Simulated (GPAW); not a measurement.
# YbAs (Fm-3m) in GPAW: single point with PBE

Aim: the single point of YbAs with PBE.

All numbers are computed with GPAW 26.7.0; they aren't measurements. Logs are shortened: lines on timing, memory, paths and dates and some standing lists are left out, and cuts for length are marked. The log counts tension as positive stress, the text compression.

## Step 1: The crystal as given

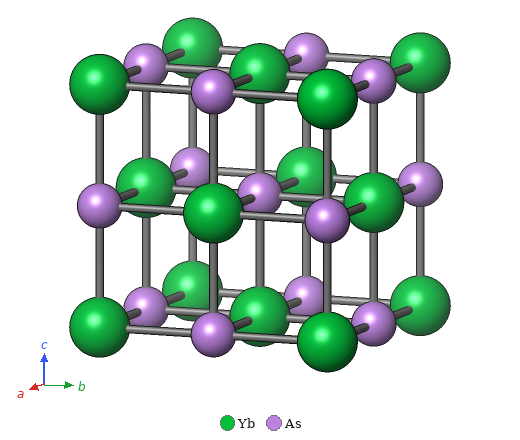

The structure, seen slightly off an axis (ytterbium green, arsenic purple).

## Step 2: Single point, PBE, collinear spin, ferromagnetic start

The input, run.py:

```python
from ase import Atoms
from ase.dft.bandgap import bandgap
from ase.io import write
from ase.units import GPa
from gpaw import GPAW, PW

atoms = Atoms(['Yb', 'As'],
              cell=[[0.0, 2.849, 2.849],
                    [2.849, 0.0, 2.849],
                    [2.849, 2.849, 0.0]],
              scaled_positions=[[0.0, 0.0, 0.0],
                                [0.5, 0.5, 0.5]],
              pbc=True)
atoms.set_initial_magnetic_moments([2.5, 0.0])

calc = GPAW(mode=PW(800),
            xc='PBE',
            kpts={'size': (8, 8, 8), 'gamma': True},
            occupations={'name': 'fermi-dirac', 'width': 0.05},
            nbands=29,
            convergence={'density': 1e-05, 'energy': 1e-05},
            maxiter=150,
            txt='gpaw.txt')
atoms.calc = calc
energy = atoms.get_potential_energy()
forces = atoms.get_forces()
stress = atoms.get_stress()
calc.write('gs.gpw')
write('result.traj', atoms)
print(f'Energy: {energy:.6f} eV')
print('Forces (eV/A):')
print(forces.round(4))
print('Stress (GPa):', (stress / GPa).round(3))
print('Moments:', calc.get_magnetic_moments().round(3))
print('Fermi level:', round(calc.get_fermi_level(), 4), 'eV')
print(f'Gap: {bandgap(calc)[0]:.4f} eV, direct: {bandgap(calc, direct=True)[0]:.4f} eV')
```

Potentials or basis: GPAW PAW data sets (gpaw-data 1.2.1), pw.

Run with:

```
OMP_NUM_THREADS=1 python run.py
```

gpaw.txt:

```text
__  _  _
 | _ |_)|_||  |
 |__||  | ||/\| - 26.7.0

Input parameters:
  mode=PW(ecut=800.0),
  convergence={'density': 1e-05, 'energy': 1e-05},
  kpts=MonkhorstPack(size=(8, 8, 8), gamma=True),
  maxiter=150,
  nbands=29,
  occupations=Occupations(name='fermi-dirac', width=0.05),
  xc=XC(name='PBE')

Diagonalizing LCAO Hamiltonian
Converting LCAO to pw mode

                As

       Yb

Atoms  # Å, Bohr magnetons
|   | symbol |        x |        y |        z |    initial magnetic moments |
|---|--------|----------|----------|----------|-----------------------------|
| 0 |     Yb | 0.000000 | 0.000000 | 0.000000 | ( 0.0000,  0.0000,  2.5000) |
| 1 |     As | 2.849000 | 2.849000 | 2.849000 | ( 0.0000,  0.0000,  0.0000) |

Unit cell  # Å
| periodic |        x |        y |        z |  lengths |    angles |
|----------|----------|----------|----------|----------|-----------|
|      yes | 0.000000 | 2.849000 | 2.849000 | 4.029094 | 60.000000 |
|      yes | 2.849000 | 0.000000 | 2.849000 | 4.029094 | 60.000000 |
|      yes | 2.849000 | 2.849000 | 0.000000 | 4.029094 | 60.000000 |

Number of symmetries: 48
Symmetry operations  # r_c * U_cc + t_c -> r_c
|    | kind |            matrix            |
|----|------|------------------------------|
|  0 |  σ   |  1, 0, 0,  1, 0,-1,  1,-1, 0 |
|  1 |  C2  |  1, 0, 0,  1,-1, 0,  1, 0,-1 |
|  2 |  E   |  1, 0, 0,  0, 1, 0,  0, 0, 1 |
|  3 |  σ   |  1, 0, 0,  0, 0, 1,  0, 1, 0 |
|  4 |  C4  |  1, 0,-1,  1, 0, 0,  1,-1, 0 |
|  5 |  S6  |  1, 0,-1,  1,-1, 0,  1, 0, 0 |
|  6 |  σ   |  1, 0,-1,  0, 1,-1,  0, 0,-1 |
|  7 |  C3  |  1, 0,-1,  0, 0,-1,  0, 1,-1 |
|  8 |  S6  |  1,-1, 0,  1, 0, 0,  1, 0,-1 |
|  9 |  C4  |  1,-1, 0,  1, 0,-1,  1, 0, 0 |
| 10 |  C3  |  1,-1, 0,  0,-1, 1,  0,-1, 0 |
| 11 |  σ   |  1,-1, 0,  0,-1, 0,  0,-1, 1 |
| 12 |  σ   |  0, 1, 0,  1, 0, 0,  0, 0, 1 |
| 13 |  C4  |  0, 1, 0,  0, 1,-1, -1, 1, 0 |
| 14 |  C3  |  0, 1, 0,  0, 0, 1,  1, 0, 0 |
| 15 |  S6  |  0, 1, 0, -1, 1, 0,  0, 1,-1 |
| 16 |  C2  |  0, 1,-1,  1, 0,-1,  0, 0,-1 |
| 17 |  σ   |  0, 1,-1,  0, 1, 0, -1, 1, 0 |
| 18 |  S4  |  0, 1,-1,  0, 0,-1,  1, 0,-1 |
| 19 |  C4  |  0, 1,-1, -1, 1, 0,  0, 1, 0 |
| 20 |  C3  |  0, 0, 1,  1, 0, 0,  0, 1, 0 |
| 21 |  σ   |  0, 0, 1,  0, 1, 0,  1, 0, 0 |
| 22 |  S6  |  0, 0, 1,  0,-1, 1, -1, 0, 1 |
| 23 |  C4  |  0, 0, 1, -1, 0, 1,  0,-1, 1 |
| 24 |  S4  |  0, 0,-1,  1, 0,-1,  0, 1,-1 |
| 25 |  C3  |  0, 0,-1,  0, 1,-1,  1, 0,-1 |
| 26 |  C2  |  0, 0,-1,  0,-1, 0, -1, 0, 0 |
| 27 |  S6  |  0, 0,-1, -1, 0, 0,  0,-1, 0 |
| 28 |  S4  |  0,-1, 1,  1,-1, 0,  0,-1, 0 |
| 29 |  C4  |  0,-1, 1,  0, 0, 1, -1, 0, 1 |
| 30 |  C2  |  0,-1, 1,  0,-1, 0,  1,-1, 0 |
| 31 |  σ   |  0,-1, 1, -1, 0, 1,  0, 0, 1 |
| 32 |  C3  |  0,-1, 0,  1,-1, 0,  0,-1, 1 |
| 33 |  S6  |  0,-1, 0,  0, 0,-1, -1, 0, 0 |
| 34 |  S4  |  0,-1, 0,  0,-1, 1,  1,-1, 0 |
| 35 |  C2  |  0,-1, 0, -1, 0, 0,  0, 0,-1 |
| 36 |  C2  | -1, 1, 0,  0, 1, 0,  0, 1,-1 |
| 37 |  S6  | -1, 1, 0,  0, 1,-1,  0, 1, 0 |
| 38 |  S4  | -1, 1, 0, -1, 0, 1, -1, 0, 0 |
| 39 |  C3  | -1, 1, 0, -1, 0, 0, -1, 0, 1 |
| 40 |  S6  | -1, 0, 1,  0, 0, 1,  0,-1, 1 |
| 41 |  C2  | -1, 0, 1,  0,-1, 1,  0, 0, 1 |
| 42 |  C3  | -1, 0, 1, -1, 1, 0, -1, 0, 0 |
| 43 |  S4  | -1, 0, 1, -1, 0, 0, -1, 1, 0 |
| 44 |  C2  | -1, 0, 0,  0, 0,-1,  0,-1, 0 |
| 45 |  i   | -1, 0, 0,  0,-1, 0,  0, 0,-1 |
| 46 |  σ   | -1, 0, 0, -1, 1, 0, -1, 0, 1 |
| 47 |  C2  | -1, 0, 0, -1, 0, 1, -1, 1, 0 |

BZ-sampling:
  Number of BZ points: 512
  Number of IBZ points: 29

  Monkhorst-Pack size: [8, 8, 8]
  Monkhorst-Pack shift: [0.0625, 0.0625, 0.0625]

K-points  # in reciprocal-cell coordinates
|     |                                coordinates |     weight |
|-----|--------------------------------------------|------------|
|   0 | (  0.00000000,   0.00000000,   0.00000000) | 0.00195312 |
|   1 | (  0.12500000,   0.12500000,   0.00000000) | 0.01171875 |
|   2 | (  0.12500000,   0.12500000,   0.12500000) | 0.01562500 |
|   3 | (  0.25000000,   0.12500000,   0.12500000) | 0.02343750 |
|   4 | (  0.25000000,   0.25000000,   0.00000000) | 0.01171875 |
|   5 | (  0.25000000,   0.25000000,   0.12500000) | 0.04687500 |
|   6 | (  0.25000000,   0.25000000,   0.25000000) | 0.01562500 |
|   7 | (  0.37500000,   0.25000000,  -0.37500000) | 0.04687500 |
|   8 | (  0.37500000,   0.25000000,   0.12500000) | 0.04687500 |
|   9 | (  0.37500000,   0.25000000,   0.25000000) | 0.04687500 |
| ... |                                            |            |
|  28 | (  0.50000000,   0.50000000,   0.50000000) | 0.00781250 |

Plane wave coefficients: 2421
Cutoff: 800.0 eV

Spin-components: 2 (collinear spins)
Bands:           29
Projectors:      13
Spin-degeneracy: 1
Datatype:        complex128

Parallelization:
  kpt:    1
  domain: 1
  band:   1

Density:
  Valence electrons: 29.0
  Components: 2
  Grid points: [27 27 27]
  Charge: 0.0  # |e|

Potential:
  Grid points: [27 27 27]

species:
  Yb:
    name:    Ytterbium
    Z:       70.0
    valence: 24
    core:    46
    charge:  0.0  # [|e|]
    compensation charges:
      type: gauss
      rc: 0.35  # [Å]
      lmax: 2
    cutoffs:
      filter: 1.17  # [Å]
      core: 1.64  # [Å]
    projectors
    | kind |    occ | energy [eV] | rcut [Å] |
    |------|--------|-------------|----------|
    |   5s |  2.000 |     -54.928 |    1.164 |
    |   6s |  2.000 |      -3.920 |    1.164 |
    |   5p |  6.000 |     -27.426 |    1.164 |
    |   6p |  0.000 |      -1.107 |    1.164 |
    |   5d |  0.000 |      -0.667 |    1.164 |
    |   4f | 14.000 |      -3.009 |    1.164 |
    |    d |        |      26.544 |    1.164 |
    |    f |        |      24.202 |    1.164 |

    Using partial waves for Yb as LCAO basis

  As:
    name:    Arsenic
    Z:       33.0
    valence: 5
    core:    28
    charge:  0.0  # [|e|]
    compensation charges:
      type: gauss
      rc: 0.33  # [Å]
      lmax: 2
    cutoffs:
      filter: 1.87  # [Å]
      core: 2.96  # [Å]
    projectors
    | kind |    occ | energy [eV] | rcut [Å] |
    |------|--------|-------------|----------|
    |   4s |  2.000 |     -14.487 |    1.058 |
    |   4p |  3.000 |      -5.196 |    1.058 |
    |    s |        |      12.725 |    1.058 |
    |    p |        |      22.016 |    1.058 |
    |    d |        |       0.000 |    1.058 |

    Using partial waves for As as LCAO basis

Reference energy: -444088.246241  # eV

eigensolver:
  PPCG
  Converge bands: occupied
  niter=2

density mixing:
  MSR1-Mixer
  Pratt-step length: 0.05
  Maximum mixing coefficient: 0.75
  Old densities: 10
  SVD Regularization: 0.005
  Good broyden scale: 1.0
  Trust region scale: 1.0
  Backstep threshold: 4.0
  History deletion threshold: 6.0
  Fourier metric: weight=20.0, sigma=0.015

occupation numbers:
  Fermi-Dirac:
    width: 0.0500  # eV

poisson solver:
  ecut: 6400.0  # eV

xc functional:
  name: PBE with 2 nearest neighbor stencil

convergence criteria:
- Maximum integral of absolute [dens]ity change: 1e-05 electrons / valence electron
- Maximum [total energy] change in last 3 cyles: 1e-05 eV / valence electron
- Maximum integral of absolute [eigenst]ate change: 4e-08 eV^2 / valence electron
maximum number of iterations: 150

SCF iterations
|iter     | |      energy | eigst |  dens |  magmom |
|---------|-|-------------|-------|-------|---------|
|iter:   1| |  -47.203745 | +0.45 |       |  +2.0877|
|iter:   2| |  -37.565265 | -1.60 | -0.61 |  +2.0019|
|iter:   3| |  -17.909329 | +0.16 | -0.66 |  +0.8796|
|iter:   4| |  -13.470484 | +0.01 | -0.45 |  +1.3250|
|iter:   5| |   -8.876322 | -1.21 | -0.91 |  +1.0489|
|iter:   6| |   -8.036930 | -1.62 | -1.10 |  +0.8254|
|iter:   7| |   -9.832572 | -1.30 | -1.50 |  +0.8423|
|iter:   8| |  -10.133346 | -0.82 | -1.09 |  +0.4897|
|iter:   9| |   -8.613819 | -1.05 | -0.92 |  +0.7262|
|iter:  10| |   -8.175543 | -1.58 | -1.22 |  +0.3225|
|iter:  11| |   -8.477861 | -1.79 | -1.51 |  +0.4790|
|iter:  12| |   -8.078883 | -1.95 | -1.31 |  +0.2984|
|iter:  13| |   -8.068554 | -3.18 | -1.96 |  +0.2003|
|iter:  14| |   -8.066796 | -4.72 | -2.23 |  +0.1946|
|iter:  15| |   -8.065793 | -4.09 | -2.47 |  +0.1281|
|iter:  16| |   -8.065953 | -5.15 | -2.51 |  +0.0688|
|iter:  17| |   -8.066689 | -4.99 | -2.75 |  +0.0327|
|iter:  18| |   -8.066473 | -5.94 | -3.07 |  +0.0343|
|iter:  19| |   -8.066429c| -6.60 | -3.57 |  +0.0239|
|iter:  20| |   -8.066530c| -6.50 | -3.70 |  +0.0129|
|iter:  21| |   -8.066460c| -6.99 | -3.68 |  +0.0087|
|iter:  22| |   -8.066464c| -7.39 | -4.26 |  +0.0023|
|iter:  23| |   -8.066469c| -8.36c| -4.64 |  +0.0002|
|iter:  24| |   -8.066470c| -8.36c| -5.27c|  -0.0000|

Converged in 24 steps
Energy contributions relative to reference atoms: (reference = -444088.246241)

Energy contributions:
  Kinetic:         -44.699308
  Coulomb:          41.279460
  Zero:              0.672481
  External:          0.000000
  Xc:               -5.303868
  Entropy:          -0.030470
  Spinorbit:         0.000000
  ----------------------------
  Free energy:      -8.081705
  Extrapolated:     -8.066470

dipole moment: (-26.432696, -26.432696, -26.432696)  # |e|*Ang

Total magnetic moment: (0.000000, 0.000000, -0.000011)

Local magnetic moments
|        x |        y |         z |
|----------|----------|-----------|
| 0.000000 | 0.000000 | -0.000029 |  # Yb   0
| 0.000000 | 0.000000 | -0.000006 |  # As   1

Fermi level: 7.254
Eigenvalues  # (at kpt = [0.000, 0.000, 0.000])
| band index |      eig [eV] | occ [0-1] |      eig [eV] | occ [0-1] |
|------------|---------------|-----------|---------------|-----------|
|          0 |       -43.625 |     1.000 |       -43.626 |     1.000 |
|        ... |               |           |               |           |
|          4 |        -3.518 |     1.000 |        -3.518 |     1.000 |
|          5 |         6.555 |     1.000 |         6.555 |     1.000 |
|          6 |         6.555 |     1.000 |         6.555 |     1.000 |
|          7 |         6.555 |     1.000 |         6.555 |     1.000 |
|          8 |         6.880 |     0.999 |         6.880 |     0.999 |
|          9 |         6.939 |     0.998 |         6.939 |     0.998 |
|         10 |         6.939 |     0.998 |         6.939 |     0.998 |
|         11 |         6.939 |     0.998 |         6.939 |     0.998 |
|         12 |         8.839 |     0.000 |         8.839 |     0.000 |
|         13 |         8.839 |     0.000 |         8.839 |     0.000 |
|         14 |         8.839 |     0.000 |         8.839 |     0.000 |
|         15 |        10.223 |     0.000 |        10.223 |     0.000 |
|         16 |        10.223 |     0.000 |        10.223 |     0.000 |
|         17 |        10.223 |     0.000 |        10.223 |     0.000 |
|         18 |        11.272 |     0.000 |        11.272 |     0.000 |
|         19 |        11.272 |     0.000 |        11.272 |     0.000 |
|        ... |               |           |               |           |
|         28 |        27.869 |     0.000 |        27.869 |     0.000 |

No gap
No difference between direct/indirect transitions

Forces  # eV/Ang
|        x |       y |       z |
|----------|---------|---------|
| -0.00000 | 0.00000 | 0.00000 |  # Yb   0
|  0.00000 | 0.00000 | 0.00000 |  # As   1

Stress tensor  # eV/Ang^3
|         x |         y |         z |
|-----------|-----------|-----------|
| -0.027668 |  0.000000 |  0.000000 |
|  0.000000 | -0.027668 |  0.000000 |
|  0.000000 |  0.000000 | -0.027668 |

# Writing to gs.gpw (mode='')
```

It took 3 min on 1 thread of Arm Neoverse V2, shared host; peak memory 0.27 GiB.

Results:

```
Free energy            : -8.0817 eV
Pressure               : 4.4 GPa
Band gap on the k mesh : none (metal or under the smearing width)
Net moment             : 0.00 μB per cell
```

Levels at points of the mesh, in eV from the Fermi level:
Spin up:
```
           k point  band 11  band 12  band 13  band 14  band 15  band 16  band 17  band 18  band 19  band 20
(0.00, 0.00, 0.00)    -0.31    -0.31     1.58     1.58     1.58     2.97     2.97     2.97     4.02     4.02
(0.50, 0.50, 0.00)    -0.37    -0.37    -0.31     0.41     0.41     0.74     4.34     5.34     7.07     7.07
(0.50, 0.50, 0.50)    -0.40    -0.37    -0.37    -0.31    -0.31     4.77     5.93     6.02     6.02     8.46
```
Spin down:
| k point | band 11 | band 12 | band 13 | band 14 | band 15 | band 16 | band 17 | band 18 | band 19 | band 20 |
| --- | --- | --- | --- | --- | --- | --- | --- | --- | --- | --- |
| (0.00, 0.00, 0.00) | -0.31 | -0.31 | 1.58 | 1.58 | 1.58 | 2.97 | 2.97 | 2.97 | 4.02 | 4.02 |
| (0.50, 0.50, 0.00) | -0.37 | -0.37 | -0.31 | 0.41 | 0.41 | 0.74 | 4.34 | 5.34 | 7.07 | 7.07 |
| (0.50, 0.50, 0.50) | -0.40 | -0.37 | -0.37 | -0.31 | -0.31 | 4.77 | 5.93 | 6.02 | 6.02 | 8.46 |

Caveat: one-centre terms of the f shell are cut off; spin-orbit coupling is left out, which moves the levels of the heavy elements; without U or exact exchange the place of the open f shell is unreliable, which can spoil levels, moments and volumes.
